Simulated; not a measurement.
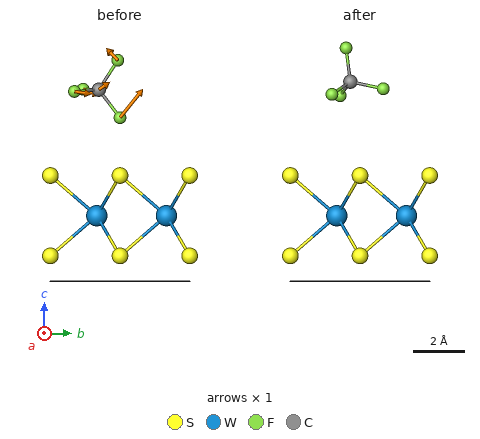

The structure of a slab of composition W$_{4}$CS$_{8}$F$_{4}$ (cut from the R3m phase) before (left) and after (right) a constrained relaxation, at one scale. The orange arrows give the displacements, at their true length.

The picture is a ball-and-stick view of the cell of the calculation, outlined in the plane, without the vacuum (origin shifted), seen along the a axis.

Case: 1 CF4 a cell, upright, over a top S site. The slab is the (0 0 1) face of WS2 with CF4 on it. 4 atoms are held fixed.

The calculation used DFT PBE+D3(BJ), scalar-relativistic, plane waves, PAW. (plane-wave cutoff 420 eV; k-point mesh 3 × 3 × 1; occupations gaussian; smearing width 0.05 eV; no spin polarisation; dipole correction; atoms relaxed in a fixed cell; force threshold 0.04 eV/Å; at most 100 steps)

> Describe what moved and what it gained.

Over 14 accepted moves (15 points after the start) the energy falls by 0.906 eV per cell of the calculation. The largest force component goes from 3.6 to 0.015 eV/Å. 1 step only repeated the SCF at the same geometry. The largest move is that of an F atom, 1.46 Å at 39° to the normal (+c side). Largest moves by element: F 1.46 Å, C 0.55 Å, S 0.01 Å. W stays in place. The cell doesn't change. Among the contacts that change: C–F 1.381 → 1.337 Å. The run took 7 min on 2 threads of Arm Neoverse V1, on a shared host, peak memory 1.2 GiB.

Limits of the set-up: the periodic images lie only 6.3 Å apart, so the values are limited by the cell's size.
